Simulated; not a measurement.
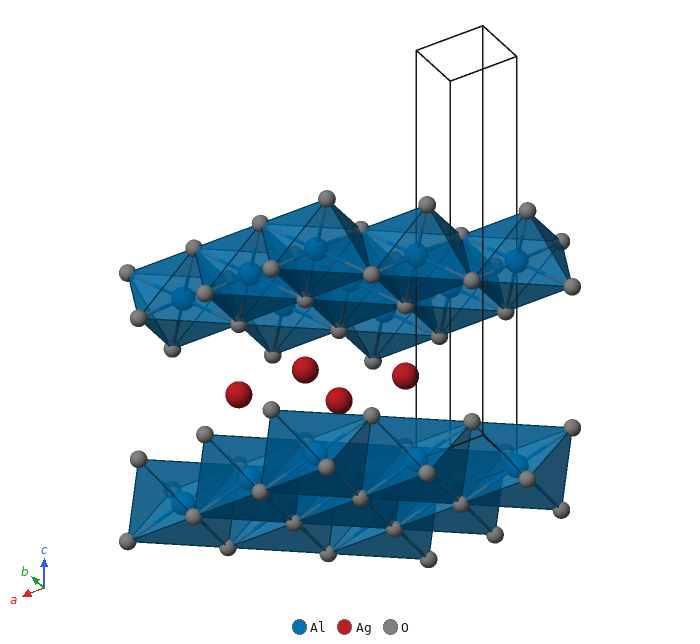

Polyhedra are drawn about Al (bonds: Al–O below 2.2 Å); other atoms are plain spheres.

The compound is AlAgO₂ (space group P6_3/mmc, No. 194), taken as the geometry relaxed with DFT PBE, scalar-relativistic, plane waves, PAW.

Sharing among the drawn polyhedra:

| site | polyhedron | corner-sharing neighbours | edge-sharing | face-sharing | bond (Å) |
| --- | --- | --- | --- | --- | --- |
| Al | AlO6 octahedron | 0 | 6 | 0 | 1.94 |

They form layers of edge-sharing octahedra parallel to (001). Their corner atoms also have Ag as close neighbours (those links are not drawn).

Timing: the PBE cell relaxation behind this (8 atoms in its input) needed 19 s (wall time) on 4 threads of Arm Neoverse V2, with a peak memory of 0.52 GiB. The host was shared, and the program was a development build.
